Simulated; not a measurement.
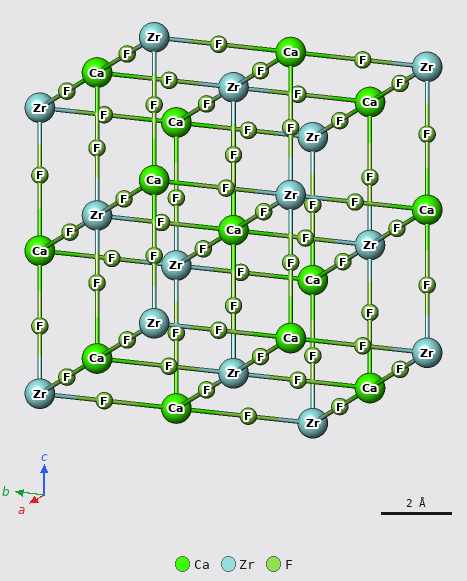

Phonons of crystalline CaZrF6, space group Fm-3m (No. 225), at the zone centre. The picture is a ball-and-stick view of the conventional cell (4 times the calculation's cell), seen from a free direction. Lengths and directions refer to the drawn axes.

These are results of DFT PBEsol, scalar-relativistic, plane waves, PAW, not measurements. (plane-wave cutoff 420 eV; k-point mesh 6 × 6 × 6; occupations gaussian; smearing width 0.05 eV; no spin polarisation)

Frequencies are those without the non-analytic (LO–TO) term.

**List the optical modes.**

The calculation's cell holds 8 atoms, so there are 21 optical modes, in 8 levels. The optical modes span T₁g + T₂u + 3T₁u + T₂g + E_g + A₁g. No level is unstable.

```json
{"level": "1", "symmetry": "T₁g", "frequency (cm⁻¹)": "31", "activity": "silent"}
{"level": "2", "symmetry": "T₂u", "frequency (cm⁻¹)": "108", "activity": "silent"}
{"level": "3", "symmetry": "T₁u", "frequency (cm⁻¹)": "168", "activity": "infrared-active"}
{"level": "4", "symmetry": "T₂g", "frequency (cm⁻¹)": "220", "activity": "Raman-active"}
{"level": "5", "symmetry": "T₁u", "frequency (cm⁻¹)": "277", "activity": "infrared-active"}
{"level": "6", "symmetry": "E_g", "frequency (cm⁻¹)": "481", "activity": "Raman-active"}
{"level": "7", "symmetry": "T₁u", "frequency (cm⁻¹)": "485", "activity": "infrared-active"}
{"level": "8", "symmetry": "A₁g", "frequency (cm⁻¹)": "622", "activity": "Raman-active"}
```

The modes drawn as arrows (one member of each degenerate set), 6 of the levels:

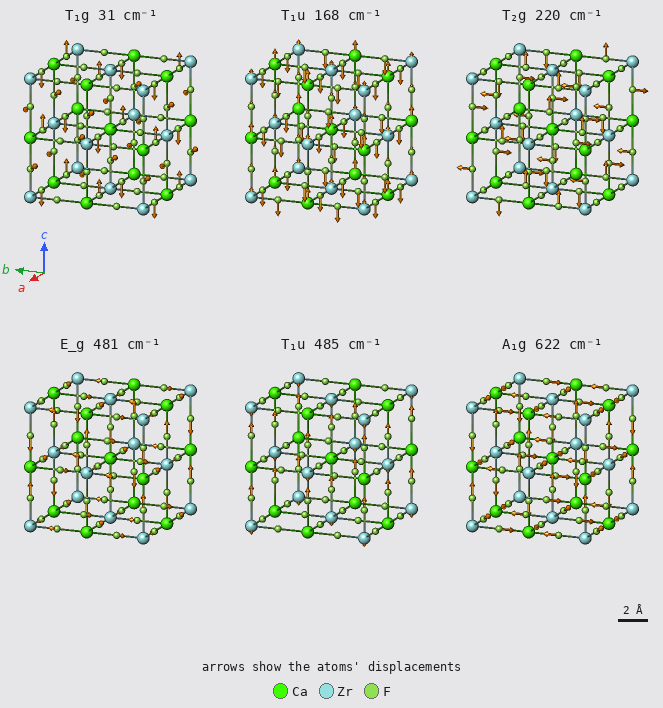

Cost: the PBEsol phonon run behind this took 34 s on 2 threads of AMD EPYC 7R43 (Zen 3), with a peak memory of 0.71 GiB. The command was `dft run input.yaml --threads 2 --pin off --max-ram 5120MiB --backend cpu --events-out ev --progress --plain --runs-dir out`. The host was shared with other jobs. The program was a development build.
